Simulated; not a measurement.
Band-structure calculation of Ti3Al

- system: Ti3Al (8 atoms in the cell)
- method: DFT PBEsol, scalar-relativistic, plane waves, PAW, no spin polarisation

The structure derives from an entry of the Crystallography Open Database. Figures and captions count atoms from 1; the log counts them from 0 in places.

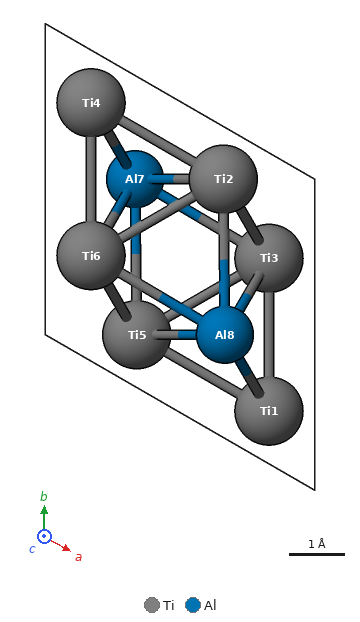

The structure (ball-and-stick view of the cell of the calculation, along the c axis; atoms are numbered from 1 in the order of the input). An atom can appear more than once, as a periodic image. Near neighbours in the periodic cell (some may lie outside the picture): Ti has 4 Al at 2.81 to 2.84 Å and 8 Ti at 2.79 to 2.90 Å; Al has 12 Ti at 2.81 to 2.84 Å.

Summary

| quantity | value |
| --- | --- |
| outcome | converged |
| space group (tolerance 0.01 Å) | P6₃/mmc (194) |
| electrons treated | 78 |
| free energy | −15894.7737 eV |
| Fermi energy | 12.495 eV |
| gap on the k-point mesh | none (metallic) |
| pressure | 0.00 GPa |
| largest force (length of the vector) | under 0.001 eV/Å |
| hardware | 2 threads of Intel Xeon (Granite Rapids), 32 GiB of memory available, shared host |
| wall time | 32 s (CPU time 63 s) |
| peak memory | 0.82 GiB |

Input
```yaml
crystal:
  lattice:
    - [5.6877954818, 0.0, 0.0]
    - [-2.8438977409, 4.9257753788, 0.0]
    - [0.0, 0.0, 4.6077220468]
  atoms:
    - { symbol: Ti, position: [0.8303111833, 0.1696888167, 0.25] }
    - { symbol: Ti, position: [0.6606223666, 0.8303111833, 0.75] }
    - { symbol: Ti, position: [0.8303111833, 0.6606223666, 0.25] }
    - { symbol: Ti, position: [0.1696888167, 0.8303111833, 0.75] }
    - { symbol: Ti, position: [0.3393776334, 0.1696888167, 0.25] }
    - { symbol: Ti, position: [0.1696888167, 0.3393776334, 0.75] }
    - { symbol: Al, position: [0.3333333333, 0.6666666667, 0.25] }
    - { symbol: Al, position: [0.6666666667, 0.3333333333, 0.75] }
basis:
  ecutwfc: 420
kpoints:
  mp_grid: { grid: [6, 6, 8] }
  band_path:
    path:
      - [[0.0, 0.0, 0.0], [0.5, 0.0, 0.0], [0.33333333, 0.33333333, 0.0], [0.0, 0.0, 0.0], [0.0, 0.0, 0.5], [0.5, 0.0, 0.5], [0.33333333, 0.33333333, 0.5], [0.0, 0.0, 0.5]]
      - [[0.5, 0.0, 0.5], [0.5, 0.0, 0.0]]
      - [[0.33333333, 0.33333333, 0.5], [0.33333333, 0.33333333, 0.0]]
    npoints: 14
hamiltonian:
  xc: pbesol
scf:
  occupations: { method: gaussian, width: 0.1 }
  n_extra_bands: 20
output:
  forces: true
  stress: true
  eigenvalues: true
  populations: true
  dos: { projected: true, de: 0.02, nscf_kmesh: { grid: [9, 9, 12] } }
  bader: true
  write_density: true
  write_potential: true
  elf: true
  volumetric_format: npy
```

Run as:
```bash
dft run input.yaml --threads 2 --pin off --max-ram 5120MiB --backend cpu --events-out ev --progress --plain --runs-dir out
```

What the program printed
```
scf.n_extra_bands = 20 over 39 filled bands (N_el = 78.0): the run solves 59 bands
Engine: dft, x86_64-unknown-linux-gnu
Pseudopotentials: kind: paw
Pseudopotential: Ti, paw, valence charge 12, recommended cutoff 420 eV (normal), Ti.paw
Pseudopotential: Al, paw, valence charge 3, recommended cutoff 420 eV (normal), Al.paw
Functional definition: PBEsol
  exchange = pbesol_x
  correlation = pbesol_c
Crystal: 8 atoms, lattice volume = 129.094 Å³
Basis set: ecut = 420 eV, 2559 PW (Γ), exchange–correlation on 80×80×64 points (8 copies of the dense FFT grid, shifted against one another)
Bands: 59, of which v1, the nominal top of the filled ones, is band 39 counted from 1 (38 counted from 0)
Symmetry: 24 space group operations
Space group: P63/mmc (ITA 194), of the structure as read, at distance tolerance 5.1e-5 Å
k-points: 35 of 288
Non-local potential: Ti, projectors of the file, l = 0: 3, l = 1: 2, l = 2: 3, l = 3: 1
Non-local potential: Al, projectors of the file, l = 0: 2, l = 1: 2, l = 2: 1
PAW form: soft (Blöchl's): semilocal exchange-correlation on the pseudo side does not see the compensation charge
PAW frozen core: Ti, regenerated for the run's functional, and the local potential with it (the file was generated under x = pbe(κ = 0.804, μ = 0.2195149727645171), c = pbe(β = 0.06672455060314922))
PAW frozen core: Al, regenerated for the run's functional, and the local potential with it (the file was generated under x = pbe(κ = 0.804, μ = 0.2195149727645171), c = pbe(β = 0.06672455060314922))
PAW one-centre angular grid: Ti, 590 points (default); XC on 64 Gauss nodes
PAW one-centre angular grid: Al, 110 points (default); XC on 64 Gauss nodes
Initial density: superposition of atomic densities (neutral atoms: chi_scale 0, normalization atom), corrected by the library's trained network
Initial wavefunctions: pseudopotential atomic-orbital guess
Functional: x = pbesol(κ = 0.804, μ = 0.12345679012345678), c = pbesol(β = 0.046)
SCF iter   1: F=—  HF=-15894.789923 eV  |F-HF|=—  |Δ(HF+E_count)|=         —  Δρ=7.23e-3  dr2=4.61e-2  ethr=1.77e-3  ⟨swp⟩=5.9  Hψ=8409  notcnv=0
preconditioner: auto → Kerker (q_TF=auto, 2.509 Å⁻¹)  [metal: Δε(μ)=0.054 eV  Ē_g=4.217 eV  σ=0.100 eV  W_gap=0.29  n_scr=26 (ndim 8)  ℏωp=17.9 eV  f_vac=0.000  D(μ)=4.31/eV (n_scr^D=26)]
SCF iter   2: F=—  HF=-15894.776634 eV  |F-HF|=—  |Δ(HF+E_count)|=   1.33e-2  Δρ=3.33e-3  dr2=1.04e-2  ethr=5.91e-5  ⟨swp⟩=2.4  Hψ=3210  notcnv=0  defer=441
SCF iter   3: F=—  HF=-15894.773956 eV  |F-HF|=—  |Δ(HF+E_count)|=   2.68e-3  Δρ=7.40e-4  dr2=8.49e-4  ethr=1.33e-5  ⟨swp⟩=2.2  Hψ=2251  notcnv=0  defer=441
SCF iter   4: F=—  HF=-15894.773750 eV  |F-HF|=—  |Δ(HF+E_count)|=   2.05e-4  Δρ=1.10e-4  dr2=2.93e-5  ethr=1.09e-6  ⟨swp⟩=2.0  Hψ=2109  notcnv=0  defer=441
SCF iter   5: F=—  HF=-15894.773654 eV  |F-HF|=—  |Δ(HF+E_count)|=   9.59e-5  Δρ=2.46e-5  dr2=8.08e-7  ethr=3.75e-8  ⟨swp⟩=2.0  Hψ=2127  notcnv=0  defer=441
SCF iter   6: F=-15894.773654 eV  HF=-15894.773654 eV  |F-HF|=3.43e-8  |Δ(HF+E_count)|=   3.09e-7  Δρ=7.10e-6  dr2=5.36e-8  ethr=1.28e-10  ⟨swp⟩=11.0  Hψ=11749  notcnv=0
SCF 1 converged in 6 iterations: F = -15894.773654 eV  dr2 = 5.36e-8
  greatest PAW one-centre occupation: 0.999 electrons in one spin orbital (limit 2), on the Ti atom at site 5 (counted from 0), in its partial waves of l = 0
```

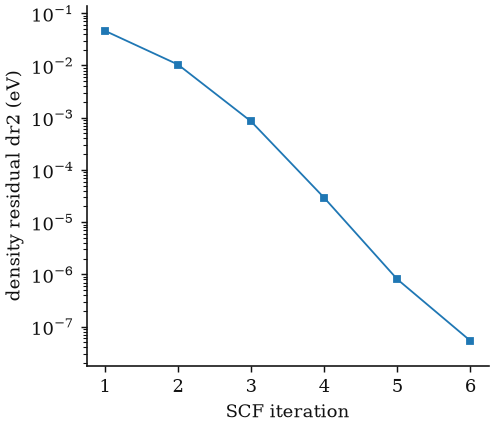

Convergence of the self-consistent field: density residual dr2 against the SCF iteration. The residual falls at every step.

```
NSCF: frozen V_eff on 129 k-points
NSCF: frozen V_eff on 84 k-points
SCF converged after 6 iterations
Free energy (F): -15894.773654 eV
Harris-Foulkes:  -15894.773654 eV  (|F-HF|=3.43e-8)
Internal energy: -15894.751539 eV  (E = F + TS)
E sigma→0 (E₀):  -15894.762596 eV
Entropy (-TS):   -0.022115 eV (-2.764 meV/atom)
Fermi energy:    12.495351 eV
--- Per-component energies (eV) ---
  E_band       = -933.589606
  E_kinetic    = 1687.748249
  E_local      = -5513.973672  (includes V_loc(G=0)·N_el)
  E_nonlocal   = 79.161185
  E_hartree    = 2318.924274
  E_xc         = -662.166328
  E_vxc        = -791.470544  (∫ρ·V_xc dr)
  E_paw        = -7046.414981  (= ΣΔE_a)
  E_vpaw       = -1032.908389  (= ΣTr[D̂ρ^β])
  E_aug_tail   = 0.000684  (compensation charges beyond the density's cutoff)
  E_ewald      = -6758.905533
  E_core_change = 0.874584  (= ΣΔE_core)
  E_smearing   = -0.022115  (= −TS)
  E_closure    = 0.000000  (closes the sum)
  Σ components = -15894.773654   (vs F -15894.773654, Δ=0.00e0)
--- Forces (eV/Å), atoms counted from 1 ---
  atom   1  Ti    -0.00007818     0.00004514     0.00000000
  atom   2  Ti    -0.00007818    -0.00004514     0.00000000
  atom   3  Ti     0.00000000    -0.00009027     0.00000000
  atom   4  Ti     0.00007818    -0.00004514     0.00000000
  atom   5  Ti     0.00007818     0.00004514     0.00000000
  atom   6  Ti     0.00000000     0.00009027     0.00000000
  atom   7  Al     0.00000000    -0.00000000     0.00000000
  atom   8  Al     0.00000000     0.00000000     0.00000000
  max |Σ_I F_I| component: 5.77e-18 eV/Å
--- Stress (GPa, compression-positive) ---
       -0.004439       0.000000       0.000000
        0.000000      -0.004439       0.000000
        0.000000       0.000000      -0.001283
  P = ⅓ Tr σ = -0.0034 GPa (-0.034 kbar)
--- Band table (eV; the first three rows and the last of 35) ---
  k-point 0: bands = ["-43.7687", "-43.6600", "-43.6577", "-43.6577", "-43.6056", "-43.6056", "-20.4159", "-20.4118", "-20.2743", "-20.2445", "-20.2445", "-20.1907", "-20.1907", "-20.1868", "-20.1868", "-20.0210", "-19.9326", "-19.9326", "-19.8642", "-19.8296", "-19.7615", "-19.7615", "-19.7606", "-19.7606", "4.7786", "7.5514", "10.0285", "10.2562", "10.3369", "10.3369", "10.5084", "10.5084", "10.6200", "11.2313", "11.2313", "11.5426", "11.5426", "11.9991", "12.2511", "12.5619", "13.2657", "13.2657", "13.2835", "13.4865", "13.4865", "14.5776", "14.5776", "14.7304", "14.8047", "14.8047", "15.1932", "15.1932", "15.2843", "15.2843", "15.8535", "16.4111", "16.4839", "16.6469", "17.0156"]
  k-point 1: bands = ["-43.7646", "-43.6642", "-43.6557", "-43.6557", "-43.6076", "-43.6076", "-20.4140", "-20.4067", "-20.2872", "-20.2872", "-20.2646", "-20.2067", "-20.2067", "-20.1351", "-20.1351", "-20.0138", "-19.9244", "-19.9244", "-19.8823", "-19.8370", "-19.7616", "-19.7616", "-19.7613", "-19.7613", "4.8970", "7.4824", "10.0786", "10.1511", "10.4048", "10.4048", "10.4325", "10.5039", "10.5039", "11.2976", "11.2976", "11.5283", "11.5283", "11.9857", "12.2573", "12.7981", "13.3400", "13.3400", "13.3722", "13.4083", "13.4083", "14.5787", "14.5791", "14.5791", "14.7033", "14.7033", "15.1721", "15.1721", "15.2614", "15.2614", "15.7645", "16.2433", "16.4825", "16.6406", "16.8646"]
  k-point 2: bands = ["-43.7529", "-43.6760", "-43.6500", "-43.6500", "-43.6132", "-43.6132", "-20.4088", "-20.3975", "-20.3283", "-20.3283", "-20.2519", "-20.2519", "-20.2314", "-20.0576", "-20.0576", "-19.9933", "-19.9331", "-19.9119", "-19.9119", "-19.8580", "-19.7631", "-19.7631", "-19.7624", "-19.7624", "5.2391", "7.2832", "9.7055", "9.7927", "10.5053", "10.5053", "10.5537", "10.5537", "10.7266", "11.4804", "11.4804", "11.5404", "11.5404", "12.0202", "12.2775", "13.1713", "13.2193", "13.2193", "13.4545", "13.4545", "13.6325", "14.2437", "14.5117", "14.5117", "14.5259", "14.5259", "15.0703", "15.0703", "15.2723", "15.2723", "15.5159", "15.7879", "16.5000", "16.5719", "16.5719"]
  k-point 34: bands = ["-43.6818", "-43.6818", "-43.6646", "-43.6646", "-43.6317", "-43.6317", "-20.3158", "-20.3158", "-20.2637", "-20.2637", "-20.2110", "-20.2110", "-20.0819", "-20.0819", "-20.0757", "-20.0757", "-19.9712", "-19.9712", "-19.9111", "-19.9111", "-19.8695", "-19.8695", "-19.8025", "-19.8025", "7.2785", "7.2785", "8.7525", "8.7525", "9.6028", "9.6028", "10.9752", "10.9752", "11.4235", "11.4235", "12.0683", "12.0683", "12.1911", "12.1911", "12.4056", "12.4056", "13.1030", "13.1030", "13.4115", "13.4115", "13.4950", "13.4950", "14.0651", "14.0651", "14.3508", "14.3508", "15.0656", "15.0656", "15.2027", "15.2027", "15.5515", "15.5515", "15.8022", "15.8022", "16.0953"]
--- Löwdin populations: 8 sites ---
  site symbol       q [e]
     0     Ti     11.6525
     1     Ti     11.6525
     2     Ti     11.6525
     3     Ti     11.6525
     4     Ti     11.6525
     5     Ti     11.6525
     6     Al      3.7497
     7     Al      3.7497
  spilling = 0.007508 (of n_electrons = 78.000000)
--- Bader charges: 8 sites ---
  site symbol  charge [e]  shift [e]
     0     Ti      0.3379     0.0002
     1     Ti      0.3379     0.0002
     2     Ti      0.3379     0.0002
     3     Ti      0.3378     0.0002
     4     Ti      0.3379     0.0002
     5     Ti      0.3379     0.0002
     6     Al     -1.0136     0.0006
     7     Al     -1.0136     0.0006
  estimated error of the sums over rays = 5.7e-4 e
```

File bader_charges.tsv
```
# site	symbol	x_ang	y_ang	z_ang	partial_charge_e	electrons	volume_ang3	relative_density_drop	shared_charge_e	partial_wave_shift_e
# quadrature_error_electrons = 5.7e-4
0	Ti	4.2401	0.8358	1.1519	0.33785	21.66215	14.87	-	0.33785	0.00021
1	Ti	1.3962	4.0899	3.4558	0.33786	21.66214	14.87	-	0.33786	0.00021
2	Ti	2.8439	3.2541	1.1519	0.33787	21.66213	14.87	-	0.33787	0.00021
3	Ti	-1.3962	4.0899	3.4558	0.33785	21.66215	14.87	-	0.33785	0.00021
4	Ti	1.4477	0.8358	1.1519	0.33786	21.66214	14.87	-	0.33786	0.00021
5	Ti	0.0000	1.6717	3.4558	0.33785	21.66215	14.87	-	0.33785	0.00021
6	Al	0.0000	3.2839	1.1519	-1.01357	14.01357	19.92	-	-1.01357	0.00062
7	Al	2.8439	1.6419	3.4558	-1.01357	14.01357	19.92	-	-1.01357	0.00062
```

File populations.tsv
```
# site	symbol	l	j	q
# orbitals = lowdin
# n_electrons = 78.000000
# spilling = 0.007508
0	Ti	0_3S	-	1.890212
0	Ti	0_4S	-	0.737855
0	Ti	1_3P	-	5.984107
0	Ti	2_3D	-	3.040332
1	Ti	0_3S	-	1.890212
1	Ti	0_4S	-	0.737855
1	Ti	1_3P	-	5.984107
1	Ti	2_3D	-	3.040332
2	Ti	0_3S	-	1.890212
2	Ti	0_4S	-	0.737855
2	Ti	1_3P	-	5.984107
2	Ti	2_3D	-	3.040332
3	Ti	0_3S	-	1.890212
3	Ti	0_4S	-	0.737855
3	Ti	1_3P	-	5.984107
3	Ti	2_3D	-	3.040332
4	Ti	0_3S	-	1.890212
4	Ti	0_4S	-	0.737855
4	Ti	1_3P	-	5.984107
4	Ti	2_3D	-	3.040332
5	Ti	0_3S	-	1.890212
5	Ti	0_4S	-	0.737855
5	Ti	1_3P	-	5.984107
5	Ti	2_3D	-	3.040332
6	Al	0_3S	-	1.069064
6	Al	1_3P	-	2.680619
7	Al	0_3S	-	1.069064
7	Al	1_3P	-	2.680619
```

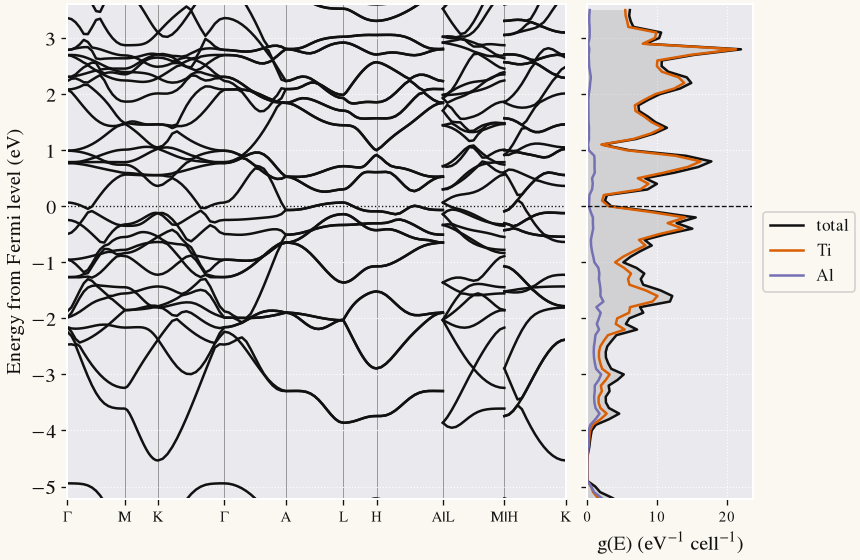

Band structure along Γ–M–K–Γ–A–L–H–A|L–M|H–K and density of states (projected on Löwdin-orthogonalised atomic shells), with energies from the Fermi level. Bands cross the Fermi level: a metal at this level of theory.

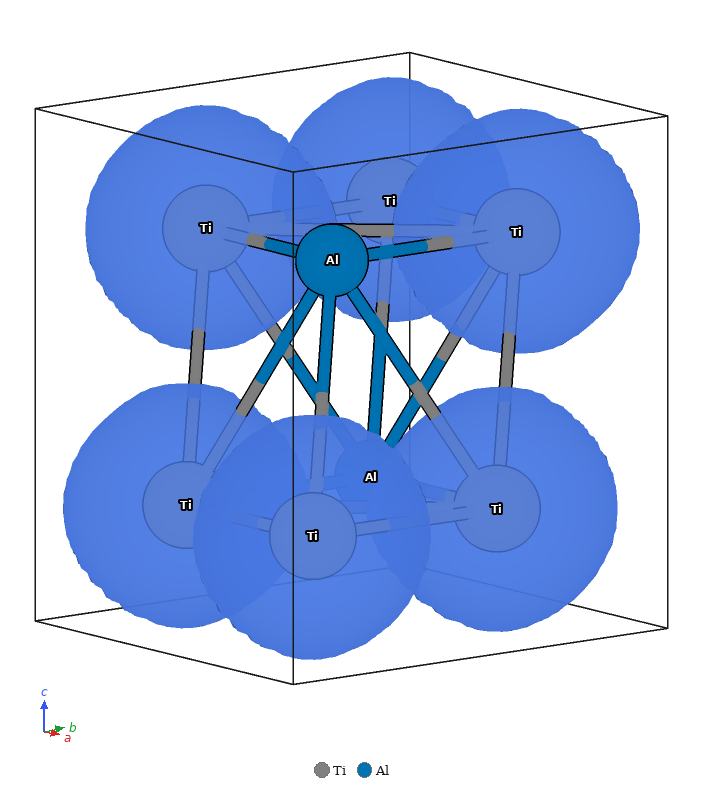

Isosurface of the valence electron density at 0.3 e/Å³ (blue), seen slightly off an axis. Sticks mark near contacts. The outline is the cell set on symmetry axes. At this value the density breaks into separate islands; it holds about 75 % of the electrons treated as valence (semicore included). It is pinched off along the Ti–Ti (2.79 Å), Ti–Al (2.81 Å), Ti–Ti (2.85 Å) and Ti–Ti (2.90 Å) contacts. On the grid the lowest density along these lines, outside the cores, is 0.23 e/Å³ (Ti–Ti, 2.79 Å), 0.21 e/Å³ (Ti–Al, 2.81 Å), 0.2 e/Å³ (Ti–Ti, 2.85 Å) and 0.2 e/Å³ (Ti–Ti, 2.90 Å). The plotted fields are those of the smooth pseudo-waves, so they aren't physical inside the PAW spheres.

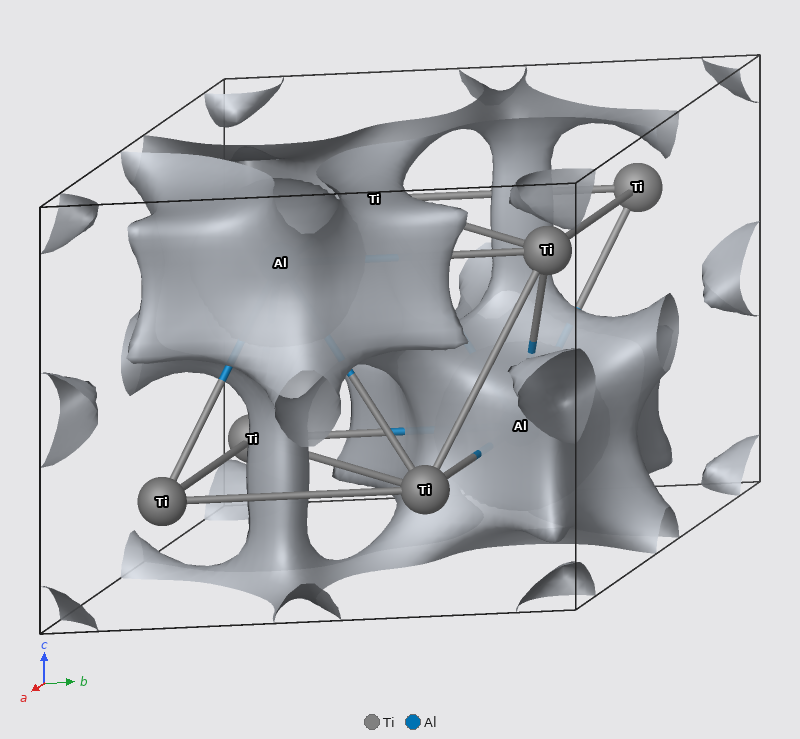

Isosurface of the ELF at 0.55 (grey), seen slightly off an axis. Only the valence region is drawn (cores and ρ < 0.01 e/Å³ removed). Sticks mark near contacts. The outline is the cell set on symmetry axes. Values along some short contacts: Ti–Ti (2.79 Å): the ELF is about 0.25 at the midpoint; no shared electron pair. Ti–Al (2.81 Å): the ELF is about 0.35 at the midpoint; no shared electron pair.
